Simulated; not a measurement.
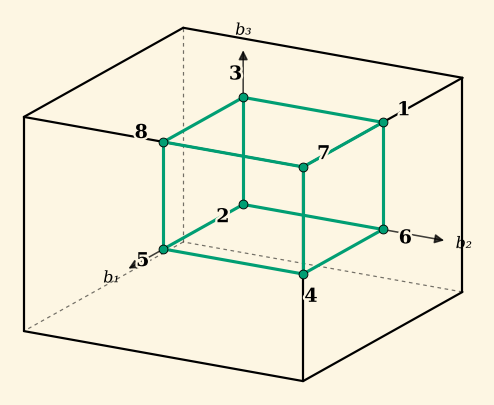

For SnGe, the end point of a relaxation with the program, DFT PBE, scalar-relativistic, plane waves, PAW: the first Brillouin zone of a primitive orthorhombic lattice (oP; extended symbol oP1) is drawn with its special points numbered. All values are computed from the atomic coordinates in the standard setting (tolerance 0.002 Å).

a = 4.368 Å, b = 4.407 Å, c = 6.260 Å, α = 90.00°, β = 90.00°, γ = 90.00°.

Labels and path follow the convention of Hinuma et al. (2017), as computed by seekpath; the arrows show the directions of the reciprocal primitive vectors b₁, b₂, b₃, in which coordinates are given.

Give the label and coordinates of each numbered point.

| no. | label | coordinates |
| --- | --- | --- |
| 1 | T | (0, 1/2, 1/2) |
| 2 | Γ | (0, 0, 0) |
| 3 | Z | (0, 0, 1/2) |
| 4 | S | (1/2, 1/2, 0) |
| 5 | X | (1/2, 0, 0) |
| 6 | Y | (0, 1/2, 0) |
| 7 | R | (1/2, 1/2, 1/2) |
| 8 | U | (1/2, 0, 1/2) |

Cost: the PBE cell relaxation behind this (4 atoms in its input) took 4.1 min of wall time on one thread of Arm Neoverse V2, with a peak memory of 0.78 GiB. The host was shared with other jobs. The program was a development build.
